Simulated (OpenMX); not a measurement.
# TaRu (P4/mmm) in OpenMX: reference runs

Reference runs on TaRu: the cell as given and a disturbed copy.

All numbers are computed with OpenMX 3.8.5; they aren't measurements. Logs are shortened: lines on timing, memory, paths and dates and some standing lists are left out, and cuts for length are marked.

### Step 1. The structure

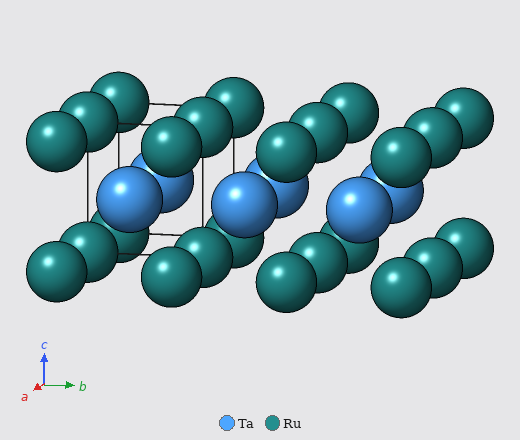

The structure, seen slightly off an axis (tantalum blue, ruthenium teal).

### Step 2. Single point, PBE

Input file TaRu.dat:

```
System.CurrrentDirectory             ./
System.Name                          TaRu
DATA.PATH                            ./DFT_DATA13
level.of.stdout                      1
level.of.fileout                     0
Species.Number                       2
<Definition.of.Atomic.Species
  Ta  Ta7.0-s3p2d2f1         Ta_PBE13
  Ru  Ru7.0-s3p2d2           Ru_PBE13
Definition.of.Atomic.Species>

Atoms.Number                         2
Atoms.SpeciesAndCoordinates.Unit     FRAC
<Atoms.SpeciesAndCoordinates
    1  Ta    0.5000000000    0.5000000000    0.5000000000   6.500  6.500
    2  Ru    0.0000000000    0.0000000000    0.0000000000   7.000  7.000
Atoms.SpeciesAndCoordinates>

Atoms.UnitVectors.Unit               Ang
<Atoms.UnitVectors
     3.0530000000    0.0000000000    0.0000000000
     0.0000000000    3.0530000000    0.0000000000
     0.0000000000    0.0000000000    3.3890000000
Atoms.UnitVectors>

scf.XcType                           GGA-PBE
scf.SpinPolarization                 off
scf.ElectronicTemperature            580.226
scf.energycutoff                     400.0
scf.maxIter                          100
scf.EigenvalueSolver                 band
scf.Kgrid                            9 9 9
scf.Mixing.Type                      rmm-diisk
scf.Init.Mixing.Weight               0.05
scf.Min.Mixing.Weight                0.001
scf.Max.Mixing.Weight                0.3
scf.Mixing.History                   25
scf.Mixing.StartPulay                8
scf.criterion                        1.0e-8
scf.stress.tensor                    on
MD.Type                              nomd
```

Potentials or basis: OpenMX 2013 PBE set, Ta7.0-s3p2d2f1, Ru7.0-s3p2d2, grid cutoff 400 Ry.

The run is started by

```bash
> openmx TaRu.dat -nt 1 > TaRu.std
```

TaRu.out:

```text
Required cutoff energy (Ryd) for 3D-grids = 400.0000
      Used cutoff energy (Ryd) for 3D-grids = 384.2850, 384.2850, 385.0161
  Num. of grids of a-, b-, and c-axes = 36, 36, 40

  Num.Grid1.    36
  Num.Grid2.    36
  Num.Grid3.    40

  Cell_Volume =    213.167840088229 (Bohr^3)
  GridVol     =      0.004112033952 (Bohr^3)
  Cell vectors (bohr) of the grid cell (gtv)
    gtv_a =  0.160259262309,  0.000000000000,  0.000000000000
    gtv_b =  0.000000000000,  0.160259262309,  0.000000000000
    gtv_c =  0.000000000000,  0.000000000000,  0.160107034382
    |gtv_a| =  0.160259262309
    |gtv_b| =  0.160259262309
    |gtv_c| =  0.160107034382

***********************************************************

***********************************************************
                  SCF history at MD= 1
***********************************************************

   SCF=   1  NormRD=  1.000000000000  Uele= -28.303227334683
   SCF=   2  NormRD=  1.439327671425  Uele= -28.407292942352
   SCF=   3  NormRD=  1.368854718951  Uele= -28.432646571436
   SCF=   4  NormRD=  0.834860765231  Uele= -28.687925639495
   SCF=   5  NormRD=  0.564176903081  Uele= -28.883750208726
   SCF=   6  NormRD=  0.359119968795  Uele= -29.022853509182
   SCF=   7  NormRD=  0.238998565739  Uele= -29.096245269437
   SCF=   8  NormRD=  0.157539709507  Uele= -29.141846967994
   SCF=   9  NormRD=  0.111846384115  Uele= -29.186956807878
   SCF=  10  NormRD=  0.030194057197  Uele= -29.204578749232
   SCF=  11  NormRD=  0.000551344049  Uele= -29.197391367772
   SCF=  12  NormRD=  0.000192532310  Uele= -29.197567072402
   SCF=  13  NormRD=  0.000023432390  Uele= -29.197528354010
   SCF=  14  NormRD=  0.000002567034  Uele= -29.197516883734
   SCF=  15  NormRD=  0.000000189859  Uele= -29.197517706757
   SCF=  16  NormRD=  0.000000017250  Uele= -29.197517676245
   SCF=  17  NormRD=  0.000000002591  Uele= -29.197517671201

***********************************************************
        Total energy (Hartree) at MD = 1
***********************************************************

  Uele.        -29.197517671201

  Ukin.         47.510688384416
  UH0.       -2057.750965920200
  UH1.           0.022200912611
  Una.         -54.680960746531
  Unl.           0.848923014351
  Uxc0.        -15.419097325873
  Uxc1.        -15.419097325873
  Ucore.      1955.068471786548
  Uhub.          0.000000000000
  Ucs.           0.000000000000
  Uzs.           0.000000000000
  Uzo.           0.000000000000
  Uef.           0.000000000000
  UvdW           0.000000000000
  Utot.       -139.819837220551

  Note:
[... 19 lines left out ...]
  (see also PRB 72, 045121(2005) for the energy contributions)

  Chemical potential (Hartree)      -0.194156888279

***********************************************************
           Eigenvalues (Hartree) of SCF KS-eq.
***********************************************************

   Chemical Potential (Hatree) =  -0.19415688827941
   Number of States            =  26.99999999999991
   Eigenvalues
              Up-spin           Down-spin

   kloop=0
   k1=  -0.44444 k2=  -0.44445 k3=  -0.44444

    1   -2.69776406227954  -2.69776406227954
    2   -1.77705467540487  -1.77705467540487
    3   -1.77700319924571  -1.77700319924571
    4   -1.77052000839898  -1.77052000839898
    5   -1.50768643289007  -1.50768643289007
    6   -1.50757627260088  -1.50757627260088
[... 13 lines left out ...]
   20    0.16120204848813   0.16120204848813
   21    0.16959659494773   0.16959659494773
   [... 24 higher levels ...]

   kloop=1
   k1=  -0.44444 k2=  -0.44445 k3=  -0.33333

    1   -2.69776221276989  -2.69776221276989
    2   -1.77739444718716  -1.77739444718716
    3   -1.77736268182318  -1.77736268182318
    4   -1.77035123608007  -1.77035123608007
    5   -1.50748114312737  -1.50748114312737
    6   -1.50744318133776  -1.50744318133776
[... 13 lines left out ...]
   20    0.12420347308826   0.12420347308826
   21    0.19179948855462   0.19179948855462
   [... 24 higher levels ...]

   [... 362 further k-points ...]

   kloop=364
   k1=   0.00000 k2=  -0.00000 k3=   0.00000

    1   -2.69903280698281  -2.69903280698281
    2   -1.77282339916926  -1.77282339916926
    3   -1.77282328601976  -1.77282328601976
    4   -1.77190870143681  -1.77190870143681
    5   -1.49915664255428  -1.49915664255428
    6   -1.49406511517150  -1.49406511517150
[... 13 lines left out ...]
   20    0.14878753440364   0.14878753440364
   21    0.14878754144837   0.14878754144837
   [... 24 higher levels ...]

***********************************************************
                   Mulliken populations
***********************************************************

  Total spin moment (muB)   0.000000000

                    Up spin      Down spin     Sum           Diff
      1   Ta      6.443059175  6.443059175  12.886118351   0.000000000
      2   Ru      7.056940825  7.056940825  14.113881649   0.000000000

 Sum of MulP: up   =    13.50000 down          =    13.50000
              total=    27.00000 ideal(neutral)=    27.00000

  Decomposed Mulliken populations

    1   Ta          Up spin      Down spin     Sum           Diff
            multiple
  s           0    1.002927806  1.002927806   2.005855612   0.000000000
   sum over m      1.002927806  1.002927806   2.005855612   0.000000000
  s           1    0.389226866  0.389226866   0.778453731   0.000000000
   sum over m      0.389226866  0.389226866   0.778453731   0.000000000
  s           2   -0.013704063 -0.013704063  -0.027408126   0.000000000
   sum over m     -0.013704063 -0.013704063  -0.027408126   0.000000000
   sum over m+mul  1.378450608  1.378450608   2.756901217   0.000000000
  px          0    0.997880519  0.997880519   1.995761038   0.000000000
  py          0    0.997880513  0.997880513   1.995761027   0.000000000
  pz          0    0.998312813  0.998312813   1.996625626   0.000000000
   sum over m      2.994073845  2.994073845   5.988147690   0.000000000
  px          1    0.118522120  0.118522120   0.237044240   0.000000000
  py          1    0.118522698  0.118522698   0.237045395   0.000000000
  pz          1    0.117525279  0.117525279   0.235050558   0.000000000
   sum over m      0.354570096  0.354570096   0.709140192   0.000000000
   sum over m+mul  3.348643941  3.348643941   6.697287882   0.000000000
  d3z^2-r^2   0    0.281640435  0.281640435   0.563280870   0.000000000
  dx^2-y^2    0    0.330874358  0.330874358   0.661748717   0.000000000
  dxy         0    0.313481281  0.313481281   0.626962562   0.000000000
  dxz         0    0.354562013  0.354562013   0.709124026   0.000000000
  dyz         0    0.354562883  0.354562883   0.709125766   0.000000000
   sum over m      1.635120970  1.635120970   3.270241940   0.000000000
  d3z^2-r^2   1   -0.017699190 -0.017699190  -0.035398381   0.000000000
  dx^2-y^2    1   -0.019217861 -0.019217861  -0.038435721   0.000000000
  dxy         1   -0.017667300 -0.017667300  -0.035334600   0.000000000
  dxz         1   -0.018344486 -0.018344486  -0.036688972   0.000000000
  dyz         1   -0.018344642 -0.018344642  -0.036689284   0.000000000
   sum over m     -0.091273479 -0.091273479  -0.182546958   0.000000000
   sum over m+mul  1.543847491  1.543847491   3.087694982   0.000000000
  f5z^2-3r^2  0    0.021723137  0.021723137   0.043446273   0.000000000
  f5xz^2-xr^2 0    0.025583928  0.025583928   0.051167856   0.000000000
  f5yz^2-yr^2 0    0.025584008  0.025584008   0.051168015   0.000000000
  fzx^2-zy^2  0    0.039185291  0.039185291   0.078370582   0.000000000
  fxyz        0    0.011473892  0.011473892   0.022947784   0.000000000
  fx^3-3*xy^2 0    0.024283412  0.024283412   0.048566823   0.000000000
  f3yx^2-y^3  0    0.024283468  0.024283468   0.048566936   0.000000000
   sum over m      0.172117135  0.172117135   0.344234270   0.000000000
   sum over m+mul  0.172117135  0.172117135   0.344234270   0.000000000

    2   Ru          Up spin      Down spin     Sum           Diff
            multiple
  s           0    0.282898062  0.282898062   0.565796124   0.000000000
   sum over m      0.282898062  0.282898062   0.565796124   0.000000000
  s           1    0.007132238  0.007132238   0.014264475   0.000000000
   sum over m      0.007132238  0.007132238   0.014264475   0.000000000
  s           2    0.001678064  0.001678064   0.003356129   0.000000000
   sum over m      0.001678064  0.001678064   0.003356129   0.000000000
   sum over m+mul  0.291708364  0.291708364   0.583416729   0.000000000
  px          0    0.994852857  0.994852857   1.989705714   0.000000000
  py          0    0.994852866  0.994852866   1.989705732   0.000000000
  pz          0    0.993892554  0.993892554   1.987785108   0.000000000
   sum over m      2.983598277  2.983598277   5.967196553   0.000000000
  px          1    0.111863574  0.111863574   0.223727147   0.000000000
  py          1    0.111864207  0.111864207   0.223728414   0.000000000
  pz          1    0.100289001  0.100289001   0.200578003   0.000000000
   sum over m      0.324016782  0.324016782   0.648033564   0.000000000
   sum over m+mul  3.307615059  3.307615059   6.615230118   0.000000000
  d3z^2-r^2   0    0.639794421  0.639794421   1.279588842   0.000000000
  dx^2-y^2    0    0.592768240  0.592768240   1.185536480   0.000000000
  dxy         0    0.772197330  0.772197330   1.544394661   0.000000000
  dxz         0    0.743451039  0.743451039   1.486902078   0.000000000
  dyz         0    0.743451241  0.743451241   1.486902481   0.000000000
   sum over m      3.491662271  3.491662271   6.983324542   0.000000000
  d3z^2-r^2   1   -0.006946501 -0.006946501  -0.013893002   0.000000000
  dx^2-y^2    1   -0.017145594 -0.017145594  -0.034291187   0.000000000
  dxy         1   -0.002594166 -0.002594166  -0.005188332   0.000000000
  dxz         1   -0.003679280 -0.003679280  -0.007358561   0.000000000
  dyz         1   -0.003679329 -0.003679329  -0.007358657   0.000000000
   sum over m     -0.034044869 -0.034044869  -0.068089739   0.000000000
   sum over m+mul  3.457617402  3.457617402   6.915234803   0.000000000

***********************************************************
       xyz-coordinates (Ang) and forces (Hartree/Bohr)
***********************************************************

<coordinates.forces
  2
    1    Ta     1.52650   1.52650   1.69450  -0.000000000142  0.000000000000 -0.000000000000
    2    Ru     0.00000   0.00000   0.00000   0.000000000142  0.000000000000  0.000000000000
coordinates.forces>

***********************************************************
       Fractional coordinates of the final structure
***********************************************************

     1     Ta     0.50000000000000   0.50000000000000   0.50000000000000
     2     Ru     0.00000000000000   0.00000000000000   0.00000000000000
```

Run time: 2.6 min. Hardware: 1 thread of Arm Neoverse V1, shared host; peak memory 0.81 GiB.

What came out:

```
Free energy            : -3804.7058 eV
Pressure               : 3.5 GPa
Band gap on the k mesh : none (metal or under the smearing width)
Mulliken charges       : Ta +0.11; Ru -0.11 e
```

Levels at points of the mesh, in eV from the Fermi level:
```
           k point  band 10  band 11  band 12  band 13  band 14  band 15  band 16  band 17
(0.00, 0.00, 0.00)    -5.69    -2.41    -2.41    -1.59     0.44     1.79     4.31     4.42
```

Caveat: Mulliken charges move with the basis; the basis of atomic orbitals isn't converged, which shifts pressures, moduli and gaps. The run has no spin-orbit coupling, so splittings on Ta are missing.

### Step 3. Single point, PBE (atoms moved at random, drawn with an rms of 0.05 Å)

Edit TaRu.dat of step 2 so:

```diff
@@ -4,3 +4,3 @@
 level.of.stdout                      1
-level.of.fileout                     0
+level.of.fileout                     1
 Species.Number                       2
@@ -14,4 +14,4 @@
 <Atoms.SpeciesAndCoordinates
-    1  Ta    0.5000000000    0.5000000000    0.5000000000   6.500  6.500
-    2  Ru    0.0000000000    0.0000000000    0.0000000000   7.000  7.000
+    1  Ta    0.5018360000    0.5088510000    0.4846810000   6.500  6.500
+    2  Ru    0.0010170000   -0.0066490000   -0.0035920000   7.000  7.000
 Atoms.SpeciesAndCoordinates>
```

Potentials or basis: OpenMX 2013 PBE set, Ta7.0-s3p2d2f1, Ru7.0-s3p2d2, grid cutoff 400 Ry.

The run is started by

```bash
> openmx TaRu.dat -nt 1 > TaRu.std
```

Wall time 2.7 min (1 thread of Arm Neoverse V1, shared host); peak memory 0.81 GiB.

It converged, with:

```
Free energy            : -3804.6926 eV
Pressure               : 3.8 GPa
Largest force          : 0.416 eV/Å
Band gap on the k mesh : none (metal or under the smearing width)
Mulliken charges       : Ta +0.11; Ru -0.11 e
```

Forces on the atoms (eV/Å):
```
Ta  -0.017 -0.297  0.290
Ru   0.015  0.298 -0.285
```

Levels at points of the mesh, in eV from the Fermi level:
```tsv
k point	band 9	band 10	band 11	band 12	band 13	band 14	band 15	band 16	band 17	band 18
(0.00, 0.00, 0.00)	-5.89	-5.70	-2.42	-2.41	-1.59	0.43	1.77	4.31	4.39	4.42
```

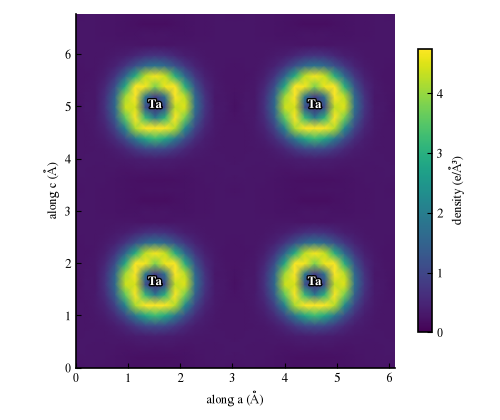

Electron density as the program wrote it (valence pseudo-density) in the ac plane at y = 0.509 (fractional), which holds Ta.

Caveat: Mulliken charges move with the basis; the basis of atomic orbitals isn't converged, which shifts pressures, moduli and gaps.
